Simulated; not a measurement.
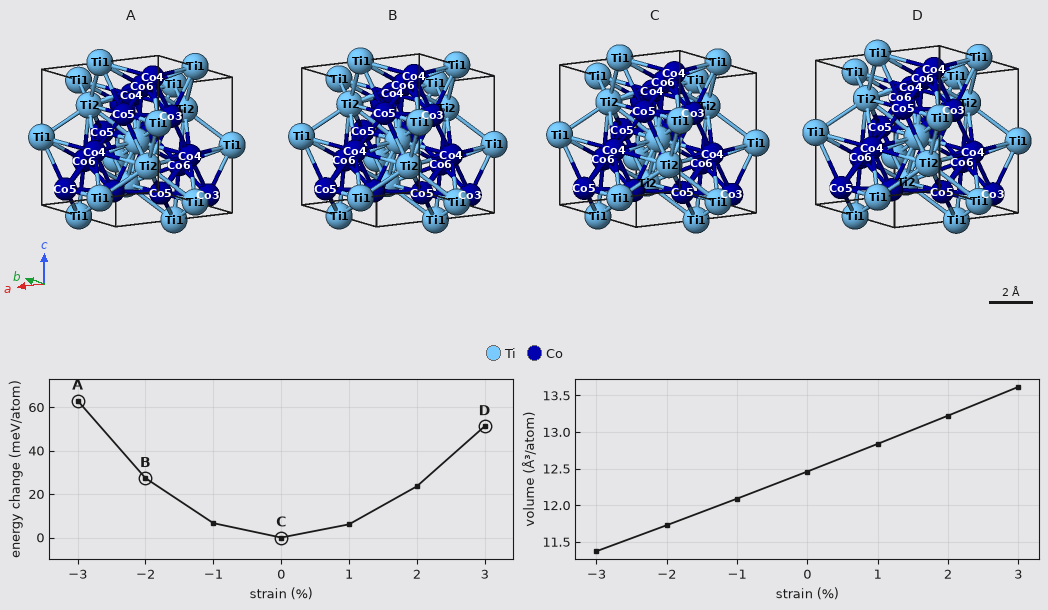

Members of a series of calculations on crystalline TiCo₂ (set up in Fd-3m), marked on the first curve. Style: ball-and-stick. Shown: the conventional cell (4 times the calculation's cell), from a free direction. Lengths and directions refer to the drawn axes.

Theory: DFT r2SCAN, scalar-relativistic, plane waves, PAW. Set-up: plane-wave cutoff 500 eV; k-point mesh 10 × 10 × 10; occupations gaussian; smearing width 0.1 eV; collinear spin.

Which kind of strain is it, and how does the structure respond?

Answer. Equal strain along all axes, cell held, atoms relaxed. A (strain −3.0 %): energy change 63.0 meV/atom, volume 11.37 Å³ per atom. B (strain −2.0 %): energy change 27.4 meV/atom, volume 11.73 Å³ per atom. C (strain 0.0 %): energy change 0.0 meV/atom, volume 12.46 Å³ per atom. D (strain 3.0 %): energy change 51.2 meV/atom, volume 13.62 Å³ per atom. The rest compares A with D. The drawn cell changes as follows: a = b = c 6.487 → 6.888 Å (+6.2 %); the volume changes by +19.7 %. Some distances before and after: Ti–Ti 2.809 → 2.983 Å, Co–Ti 2.689 → 2.856 Å, Co–Co 2.293 → 2.435 Å.

Cost: 7 of the runs behind this (r2SCAN single point; inputs of 6 atoms) took 2.6 to 3 min of wall time each (median 2.7 min), on one thread of Arm Neoverse V1. Launch command: `dft run input.yaml --threads 1 --pin off --max-ram 2560MiB --backend cpu --events-out ev --progress --plain --runs-dir out`. The hosts were shared, and the program was a development build.
